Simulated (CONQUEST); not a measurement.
# A series of single points on Os

System: Os (P6₃/mmc, 4 atoms in the cell).
Method: Kohn-Sham DFT of a periodic cell, PBEsol, PseudoDojo NC PBEsol, no spin polarisation (CONQUEST 1.3).

The 7 runs differ only in the geometry, by an even scaling of the cell at fixed fractional positions. The structure derives from an entry of the Crystallography Open Database.

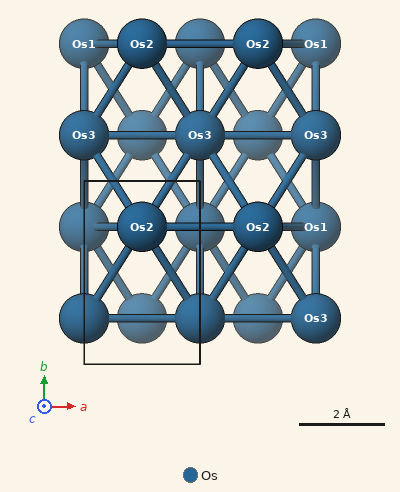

Figure 1. The structure of run 4 (ball-and-stick view of the cell of the calculation, repeated 2 × 2 × 1, along the c axis; atoms are numbered from 1 in the order of the input). An atom can appear more than once, as a periodic image.

**Input of run 4**
```
IO.Title Os
IO.Coordinates coords.dat
IO.FractionalAtomicCoords T
IO.Iprint 2
IO.Iprint_init 1
General.NumberOfSpecies 1
General.PseudopotentialType hamann
AtomMove.TypeOfRun static
AtomMove.FullStress T
Grid.PointsAlongX 32
Grid.PointsAlongY 48
Grid.PointsAlongZ 48
DM.SolutionMethod diagon
Diag.MPMesh T
Diag.GammaCentred T
Diag.MPMeshX 10
Diag.MPMeshY 6
Diag.MPMeshZ 6
Diag.kT 0.00183747
minE.SCTolerance 1e-6
SC.MaxIters 100
IO.AtomChargeOutput T
%block ChemicalSpeciesLabel
1 190.200 Os
%endblock
```

Command:
```bash
OMP_NUM_THREADS=1 Conquest
```

Lattice vectors (Å) and fractional positions of run 4:
```
   2.734100    0.000000    0.000000
   0.000000    4.319700    0.000000
   0.000000    0.000000    4.735600
Os  0.000000  0.750000  0.333333
Os  0.500000  0.750000  0.833333
Os  0.000000  0.250000  0.666667
Os  0.500000  0.250000  0.166667
```

Run 2 has the same physical settings and fractional positions; its lattice vectors (Å) are:
```
   2.697148    0.000000    0.000000
   0.000000    4.261319    0.000000
   0.000000    0.000000    4.671598
```

**Results, with one run withheld**

| run | volume per atom (Å³) | free energy per atom, from the lowest run given (meV) | pressure (GPa) |
| --- | --- | --- | --- |
| 1 | 13.143 | 100.97 | 36.75 |
| 2 | 13.423 | ? | ? |
| 3 | 13.703 | 14.78 | 13.32 |
| 4 | 13.982 | 0.00 | 3.63 |
| 5 | 14.262 | 1.07 | −4.83 |
| 6 | 14.542 | 16.50 | −12.83 |
| 7 | 14.821 | 44.71 | −19.57 |

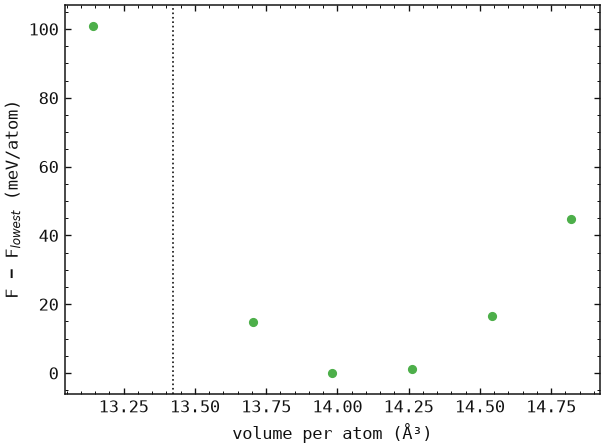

Figure 2. Free energy per atom of the runs given; the dotted line marks run 2.

Fit the runs given and predict run 2.

A cubic polynomial in V^(−2/3) (the Birch–Murnaghan form), fitted to the 6 runs given, misses them by at most 0.06 meV per atom. With x = V^(−2/3) − 0.17169 Å⁻², it reads F = −1.2563 + 1048.6 x + 1.4918e+06 x² + 3.3438e+06 x³ (meV per atom). At run 2 it gives 47.77 meV per atom, and the run itself gives 47.48. The slope of the fit gives a pressure −dF/dV of 24.42 GPa there, and the run prints 24.53 GPa. The two needn't agree exactly: the fit is approximate, and the printed stress carries an error of its own. The fit has its minimum at 14.100 Å³ per atom, where V d²F/dV² gives 441 GPa. Cell shape and fractional positions are held, so this is the stiffness under even scaling; the relaxed bulk modulus wasn't computed.

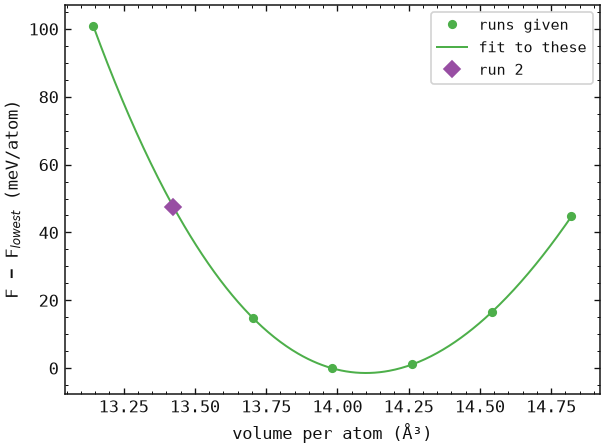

Figure 3. The fit and the withheld run.

**Some lines of the output (run 2)**
```
[...]
          DFT Total Energy                 :      -404.582656263817739 Ha
          Free Energy (E-TS)               :      -404.598618591078321 Ha
          DFT Total Energy                 :      -404.596992939869665 Ha
          Free Energy (E-TS)               :      -404.598079718997326 Ha
          DFT Total Energy                 :      -404.597326252171229 Ha
          Free Energy (E-TS)               :      -404.598071390524410 Ha
          DFT Total Energy                 :      -404.597329560294213 Ha
          Free Energy (E-TS)               :      -404.598071114658580 Ha
          DFT Total Energy                 :      -404.597329409850488 Ha
          Free Energy (E-TS)               :      -404.598070973243182 Ha
          DFT Total Energy                 :      -404.597329383522776 Ha
      | Free Energy as E-TS      =      -404.598070973243182 Ha
      |* DFT total energy        =      -404.597329383522776 Ha
    force: Average pressure:     24.52781840 GPa
```

Notes: Spin–orbit coupling is left out, which matters for Os. With a small basis of atomic orbitals these values can differ much from converged plane-wave results.

Time and hardware: 7 timed runs behind this (PBEsol equation of state) took 2.6 to 2.9 min of wall time each (median 2.7 min), on one thread of AMD EPYC 7R43 (Zen 3). The hosts were shared, so the times are rough.
